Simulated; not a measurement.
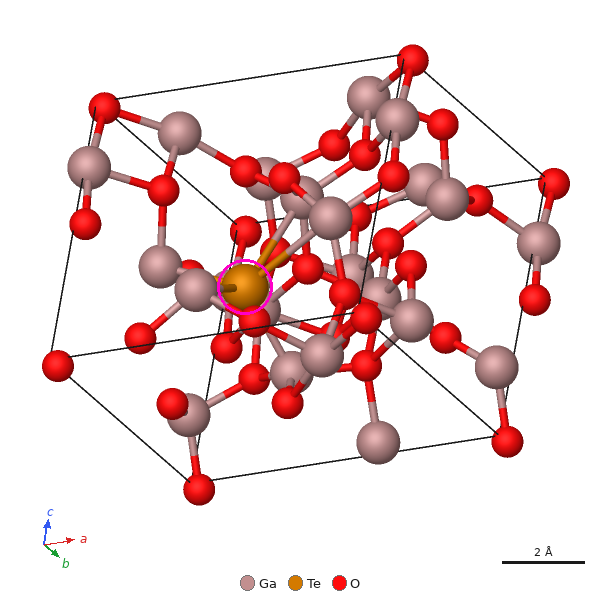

Shown here is a ball-and-stick view of the crystal, taken from a general direction. The frame is the supercell; atoms at its boundary are shown with their periodic copies. The host is Ga$_{2}$O$_{3}$, in a cell of 40 sites, and the cell is neutral. A ring marks the defect's site.

Spot the defect.

Answer. Tellurium on an oxygen site (a substitutional impurity). It is bonded to five Ga at about 2.4 to 3.0 Å.

The atoms were relaxed in the host's cell with the program, DFT PBE, scalar-relativistic, plane waves, PAW.

Run time: the PBE relaxation behind this (40 atoms in its input) took 2.4 min on 8 threads of Arm Neoverse V1, with a peak memory of 2.2 GiB. The machine was shared, and the program was a development build.
